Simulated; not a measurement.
Si14H5 (slab)

The calculation's input:

```
crystal:
  lattice:
    - [7.6395369087, 0.0, 0.0]
    - [0.0, 3.8197684544, 0.0]
    - [0.0, 0.0, 28.06327853]
  atoms:
    - { symbol: H, position: [0.5, 0.6815029459, 0.30288692] }
    - { symbol: H, position: [0.5, 0.3184970541, 0.30288692] }
    - { symbol: H, position: [0.0, 0.3184970541, 0.30288692] }
    - { symbol: H, position: [0.0, 0.6815029459, 0.30288692] }
    - { symbol: Si, position: [0.5, 0.0, 0.3335435662] }
    - { symbol: Si, position: [0.0, 0.0, 0.3335435662] }
    - { symbol: Si, position: [0.75, 0.0, 0.3816666708] }
    - { symbol: Si, position: [0.25, 0.0, 0.3816666708] }
    - { symbol: Si, position: [0.75, 0.5, 0.4297897754] }
    - { symbol: Si, position: [0.25, 0.5, 0.4297897754] }
    - { symbol: Si, position: [-0.0007496382, 0.5, 0.4801942665] }
    - { symbol: Si, position: [0.5003481639, 0.5, 0.4756298834] }
    - { symbol: Si, position: [0.00265467, 0.0, 0.5300082959] }
    - { symbol: Si, position: [0.4907053528, 0.0, 0.5221800762] }
    - { symbol: Si, position: [0.2609936836, 0.0, 0.5767866317] }
    - { symbol: Si, position: [0.7387060042, 0.0, 0.5747287256] }
    - { symbol: Si, position: [0.3098414888, 0.5, 0.6251697344] }
    - { symbol: Si, position: [0.5930632873, 0.5, 0.5992402701] }
    - { symbol: H, position: [0.3098414888, 0.5, 0.6757696669], spin: 1.0 }
basis:
  ecutwfc: 420
kpoints:
  mp_grid: { grid: [4, 8, 1] }
hamiltonian:
  xc: lda
scf:
  occupations: { method: gaussian, width: 0.05 }
output:
  forces: true
  eigenvalues: true
  populations: true
  write_density: true
  write_potential: true
  elf: true
  volumetric_format: npy
magnetization:
  spin_polarized: true
relax:
  adjacent_minimum: "off"
  f_tol: 0.03
  max_steps: 70
  constraints: [{ sites: [0, 1, 2, 3, 4, 5, 6, 7, 8, 9] }]
efield:
  axis: 3
  dipole_correction: true
```

Command:

```sh
dft run input.yaml --threads 2 --pin off --max-ram 5120MiB --backend cpu --events-out ev --progress --plain --runs-dir out
```

The fields are those of the run's last geometry, not of the input's.

Relaxed with some atoms or directions held in place (force components of up to 0.4 eV/Å remain); the program warned that a starting moment wasn't kept; spin-polarised, but the moments vanished.

The calculation used DFT LDA, scalar-relativistic, plane waves, PAW.

The density is the valence pseudo-density of a PAW calculation; it isn't the true density close to the nuclei.

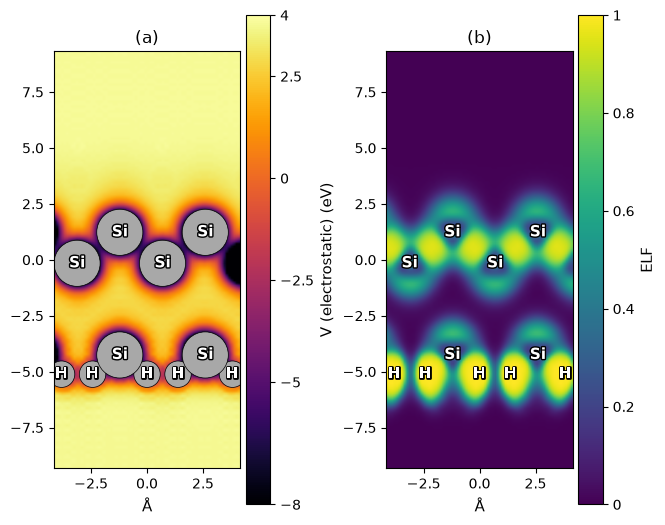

Figure 1. (a) electrostatic potential energy of an electron; (b) ELF on the (100) plane of the calculation cell, a cut from vacuum to vacuum. Grey discs cover the atomic cores in the potential map.

Q: Describe what can be read from this map.

A: The plane passes through H and Si nuclei.
Si–H (1.49 Å): the ELF climbs to about 1 towards the hydrogen, as it does in any bond to H (a covalent bond by its length).
Si–Si (2.36 Å): the ELF peaks at about 0.95 between the atoms.
Outside the cores the potential energy rises away from the atoms and is highest in the vacuum; its zero is arbitrary.

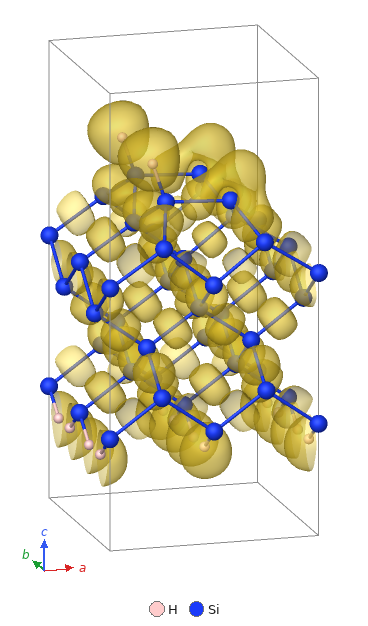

Figure 2. Isosurface of the electron localisation function at 0.75 (yellow), seen slightly off an axis. Core shells and regions of very low density are left out. Sticks mark near contacts.

Q: Describe the localisation domains.

A: The surface consists of 22 regions between bonded Si–Si atoms, five regions around hydrogen nuclei and one region on Si in which the atom's valence shell and bonds are merged, counted in one cell of 19 atoms. Counts are for one cell; the picture repeats the cell along the surface. Profiles from the grid: Si–Si (2.31 Å): the ELF peaks at about 0.95 between the atoms.

Q: Does the calculation give a band gap?

A: It is gapless in this calculation (a metal or semimetal).
